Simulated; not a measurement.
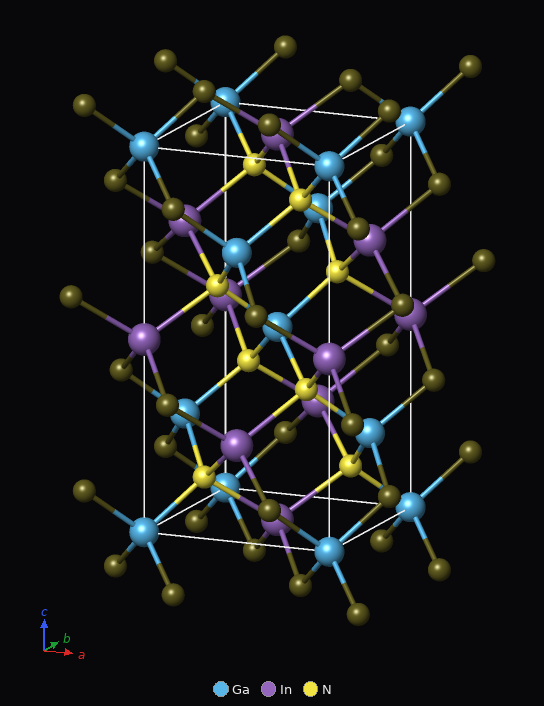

The crystal in a ball-and-stick representation, seen slightly off an axis. The box is the conventional unit cell; atoms on or close to its faces, edges and corners are drawn wherever they repeat. Neighbours across the faces are drawn wherever a bond reaches them, in fainter colours.

The cell is given by a = 4.76 Å, b = 4.76 Å, c = 9.36 Å, α = 90.00°, β = 90.00°, γ = 90.00°.

The composition is InGaN$_{2}$.

> Which of the Bravais lattices applies?

Body-centred tetragonal.

> Which textbook structure type do you recognise?

Chalcopyrite.

> Give the coordination environment of N.

Two Ga and two In in a distorted tetrahedral arrangement (about 2.0 Å to Ga, 2.2 Å to In).

> What is the topology of the bonding, in broad terms?

The bonds build a three-dimensional framework.

It goes back to a structure listed in the Materials Project, with elements exchanged, so it need not be a known form of the compound. The geometry was optimised with DFT PBEsol, scalar-relativistic, plane waves, PAW.

Time and hardware: the PBEsol cell relaxation behind this (8 atoms in its input) took 24 s of wall time on 2 threads of Intel Xeon 6975P-C (Granite Rapids), with a peak memory of 0.69 GiB. The host was shared, so the time is rough. The program was a development build.
